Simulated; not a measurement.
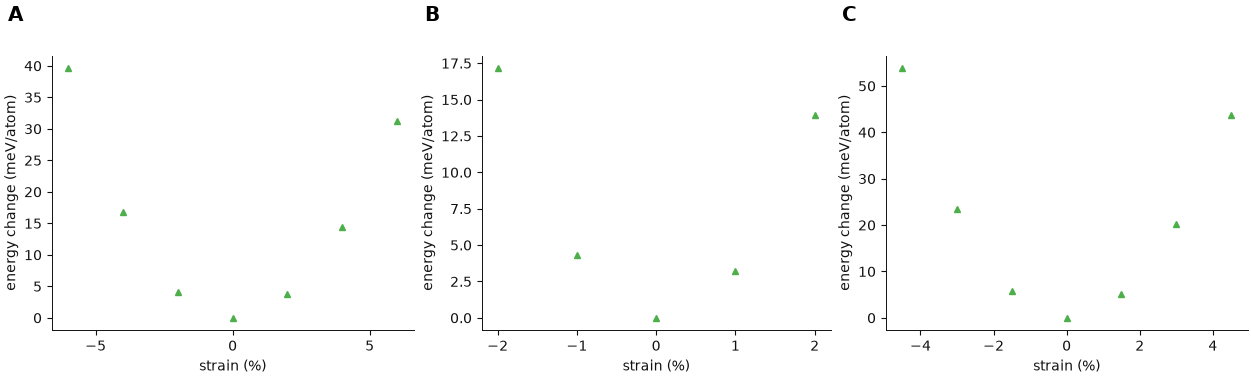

Each panel shows the energy change against strain for one of these solids: SnO₂, P4_2/mnm (No. 136), 12.1 Å³/atom, strain kind biaxial ab; TiAl₃, Pm-3m (No. 221), 15.5 Å³/atom, strain kind clamped c; ZrS, Fm-3m (No. 225), 17.8 Å³/atom, strain kind biaxial ab.

Calculation: energy, stress and cell of a relaxed crystal along a series of strains, atoms and what the cell freedom names relaxed within the symmetry; stress is positive in compression; plane waves with PAW datasets, Γ-centred k mesh; energies extrapolated to zero smearing. Level: r2SCAN, no spin polarisation.

Match the panels to the solids.

A is TiAl₃ (energy change from 0.00 meV/atom to 39.65 meV/atom); B is ZrS (energy change from 0.00 meV/atom to 17.17 meV/atom); C is SnO₂ (energy change from 0.00 meV/atom to 53.86 meV/atom).

For ZrS, limits of the calculation: given cell holds a small stress on this mesh.

Cost: 19 timed runs behind this (inputs of 4 to 6 atoms) took 4.8 s to 6.6 min of wall time each (median 1.7 min), on one thread of various AMD EPYC, Arm Neoverse and Intel Xeon processors. The hosts were shared, and the program was a development build.
